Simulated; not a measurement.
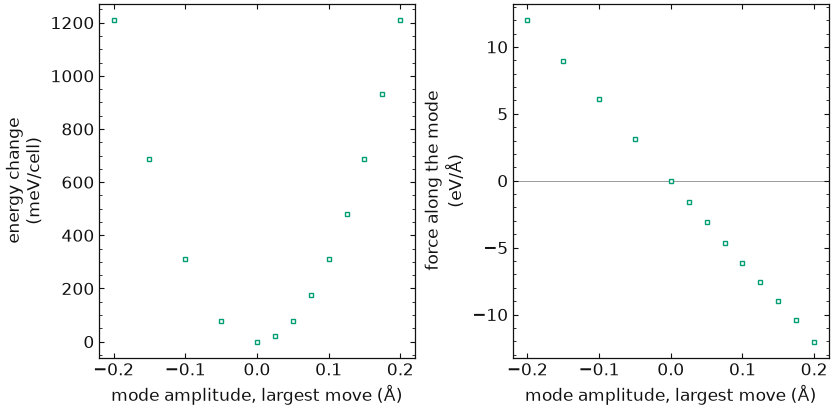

The plot gives the computed energy change and force along the mode against mode amplitude for W, space group Im-3m (No. 229).

Starting cell:
```yaml
crystal:
  lattice:
    - [-1.59178, 1.59178, 1.59178]
    - [1.59178, -1.59178, 1.59178]
    - [3.18356, 3.18356, 0.00000]
  atoms:
    - { symbol: W, position: [0.00000, 0.00000, 0.00000] }
    - { symbol: W, position: [0.50000, 0.50000, 0.50000] }
```

Displacement pattern for amplitude 1 (x, y, z for each atom, in the order of the cell):
```csv
atom,x,y,z
W1,0.71,0.71,0.00
W2,-0.71,-0.71,0.00
```

Method: a normal mode of the cell frozen into a crystal at growing amplitude, by plane-wave density functional theory with PAW datasets, free energies less that of the undisturbed cell; scalar-relativistic. Level: PBE, no spin polarisation.

- wave cutoff: 420 eV
- k mesh: 22×22×14
- occupations: Gaussian
- smearing width: 0.15 eV
- k shift: (0, 0, 0) (mesh steps)
- start: relaxed

The points at mode amplitude −0.15, −0.05, 0.1 and 0.2 follow from computed ones by symmetry.

Is the starting structure at a minimum along this coordinate?

Answer. Yes: the energy rises on both sides of the starting structure, which is therefore a minimum along this path.

Read off the course of the force along the mode.

Answer. It falls from 12.0 eV/Å at mode amplitude −0.200 Å to −12.0 eV/Å at 0.200 Å, and changes sign near 0.000 Å.

What does the calculation give for the harmonic force constant k (E = k x²/2 near the start)?

Answer. 62.8 eV/Å².

Time and hardware: 9 of the runs behind this (PBE single point; inputs of 2 atoms) needed 9.5 to 13 s of wall time each (median 9.8 s), on 2 threads of AMD EPYC 7R43 (Zen 3). Launch command: `dft run input.yaml --threads 2 --pin off --max-ram 5120MiB --backend cpu --events-out ev --progress --plain --runs-dir out`. The hosts were shared with other jobs. The program was a development build.
